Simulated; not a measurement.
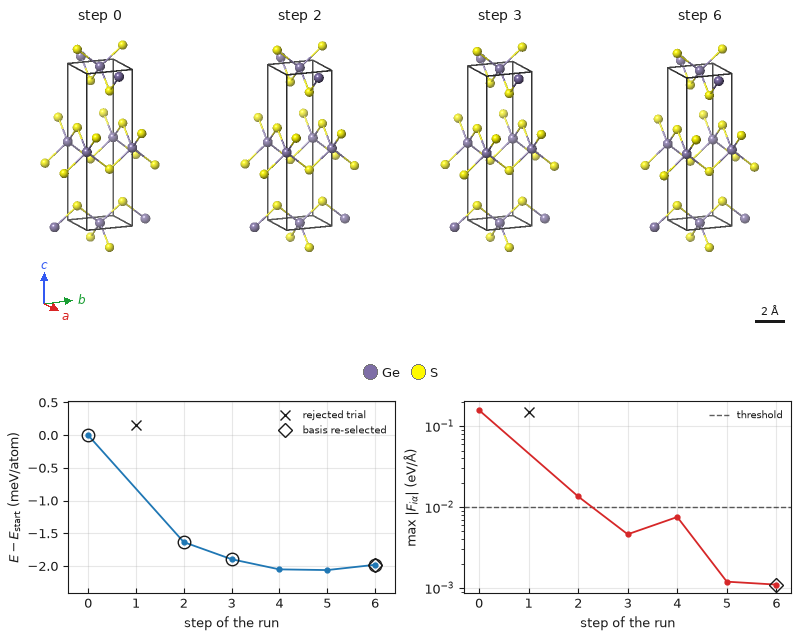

Frames of a relaxation of solid GeS₂ (set up in P4_2/nmc), marked on the history of the run. A ball-and-stick model of the cell of the calculation, seen slightly off an axis.

The run lets cell and atoms move.

Computed with Kohn-Sham DFT of a periodic cell, PBEsol, built-in PAW.

Input file:
```yaml
crystal:
  lattice:
    - [3.48734955, 0.0, 0.0]
    - [0.0, 3.48734955, 0.0]
    - [0.0, 0.0, 11.38042621]
  atoms:
    - { symbol: Ge, position: [0.5, 0.5, 0.0] }
    - { symbol: Ge, position: [0.0, 0.0, 0.5] }
    - { symbol: S, position: [0.5, 0.0, 0.12345634] }
    - { symbol: S, position: [0.5, 0.0, 0.62345634] }
    - { symbol: S, position: [0.0, 0.5, 0.37654366] }
    - { symbol: S, position: [0.0, 0.5, 0.87654366] }
hamiltonian:
  xc: pbesol
  pseudopotentials: { kind: paw }
kpoints:
  mp_grid: { grid: [8, 8, 3] }
scf:
  occupations: { method: fermi_dirac, width: 0.05 }
output:
  forces: true
  stress: true
  eigenvalues: true
relax:
  f_tol: 0.01
  max_steps: 40
  cell: { stress_tol: 0.05 }
```

Launched with:
```bash
dft run input.yaml --threads 2 --pin off --max-ram 5632MiB --backend cpu --events-out ev --progress --plain --runs-dir out
```

Q: What happens along the run?

A: The largest moves relative to the cell, 0.054 Å, are those of S atoms. Ge stays in place. Cell: a = b 3.487 → 3.471 Å (−0.5 %), c 11.380 → 11.071 Å (−2.7 %). Volume −3.6 %. The space group stays P4_2/nmc (No. 137). After 4 accepted moves (6 points after the start) the energy has fallen by 2.0 meV per atom. The largest force component goes from 0.16 to 0.0011 eV/Å. The pressure goes from −0.10 to −0.01 GPa. The line search rejected the trial step at point 1 of the run. The SCF was repeated once at an unchanged geometry on a basis and grid sized afresh for the cell, which shifted the energy by 0.1 meV per atom at most. From step 0 to 2: S atoms move most (0.02 Å), volume −1.7 %, energy −1.6 meV per atom. From step 2 to 3: volume −1.0 %, energy −0.3 meV per atom. From step 3 to 6: S atoms move most (0.02 Å), volume −0.9 %, energy −0.1 meV per atom.
